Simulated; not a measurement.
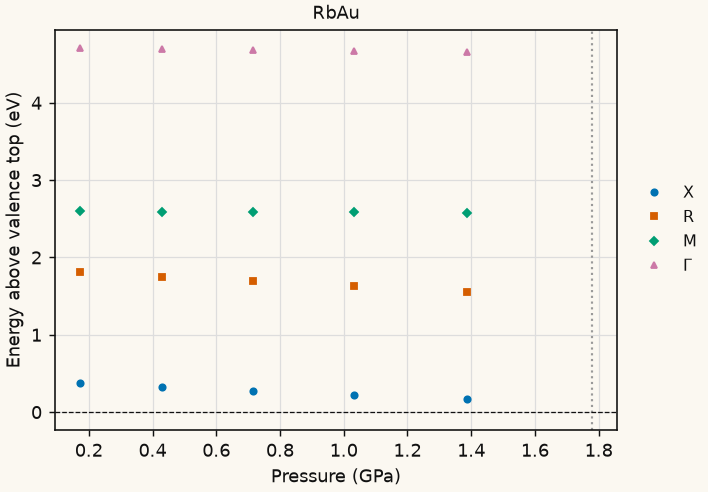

Lowest conduction level at each named k point, counted from the valence-band top at R. One run is left out (dotted line).

System: CsCl-type RbAu, space group Pm-3m, 2 atoms in the cell. The cell is scaled uniformly. Method: PBE, built-in PAW, no spin polarisation, no spin-orbit coupling, 6×6×6 k mesh, 420 eV cutoff, Fermi-Dirac smearing of 0.05 eV.

```csv
pressure,X (eV),R (eV),M (eV),Γ (eV),volume (Å³/atom)
0.2 GPa,0.38,1.81,2.60,4.71,36.47
0.4 GPa,0.33,1.75,2.59,4.70,35.79
0.7 GPa,0.28,1.69,2.59,4.69,35.10
1.0 GPa,0.23,1.63,2.58,4.67,34.41
1.4 GPa,0.17,1.56,2.58,4.65,33.72
```

**Fill in the row for 1.8 GPa.**

Fits through the other points give 0.10 eV at X, 1.48 eV at R, 2.57 eV at M and 4.63 eV at Γ (straight lines). The run itself gives 0.12, 1.49, 2.57 and 4.63 eV, within 0.02 eV of the estimates.

**What are the pressure coefficients?**

Straight lines through the points have slopes of −161 at X, −197 at R, −16 at M and −48 at Γ (meV per GPa).

**Which of these conduction levels is lowest, and does that change?**

The lowest is the one at X, over the whole range, so among these points the gap stays indirect.

Spin-orbit coupling is left out, which matters for Au. LDA, GGA and most meta-GGA functionals understate gaps.

Timing: 6 timed runs behind this (PBE single point; inputs of 2 atoms) took 1.3 to 1.9 s of wall time each (median 1.6 s), on one thread of Intel Xeon at 2.3 GHz. Launch command: `dft run input.yaml --threads 1 --pin off --max-ram 3584MiB --backend cpu --events-out ev --progress --plain --runs-dir out`. The hosts were shared, and the program was a development build.
